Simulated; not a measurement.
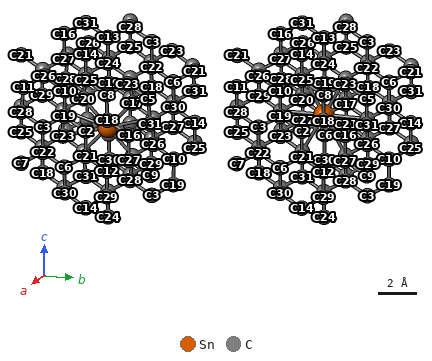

Two geometries of a defect cell of composition SnC$_{30}$, drawn at one scale. One is the start of a relaxation, the other its converged end. The picture is a ball-and-stick view of the atoms within 5.8 Å of the atom that moves most (axes of the conventional cell (2 times the calculation's cell) (origin shifted)), seen slightly off an axis. Lengths and directions refer to the drawn axes.

All numbers below come from DFT PBE+D3(BJ), scalar-relativistic, plane waves, PAW. Set-up: plane-wave cutoff 420 eV; k-point mesh 4 × 4 × 4; occupations gaussian; smearing width 0.1 eV; no spin polarisation; atoms relaxed in a fixed cell; force threshold 0.02 eV/Å; at most 60 steps.

Q: Which of the two is the end point?

A: The left one is the relaxed one. Case: Sn on a C site beside a C vacancy, charge +0, atoms relaxed. After 6 geometry steps the energy has fallen by 20.313 eV per cell of the calculation. The largest force component goes from 49 to 0.0021 eV/Å. The atom that moves furthest is the Sn atom (0.69 Å along −c). By element the largest moves are Sn 0.69 Å, C 0.17 Å. The cell stays as it was. Near-neighbour distances that change, for instance: C–Sn 2.465 → 3.110 Å, C–Sn 1.423 → 2.019 Å, C–Sn 2.465 → 2.019 Å, C–Sn 2.465 → 2.665 Å. Bond angles that change, for instance: C–Sn–C 120.0° → 87.3°, C–Sn–C 150.0° → 117.9°, C–Sn–C 180.0° → 148.5°.

Limits of the set-up: the periodic images lie only 7.1 Å apart, so the values are limited by the cell's size.

A run of the PBE+D3(BJ) relaxation behind this (31 atoms in its input) took 97 s of wall time on 4 threads of Intel Xeon Platinum 8488C (Sapphire Rapids), with a peak memory of 1.2 GiB. The command was `dft run input.yaml --threads 4 --pin off --max-ram 8192MiB --backend cpu --events-out ev --progress --plain --runs-dir out`. The host was shared, and the program was a development build.
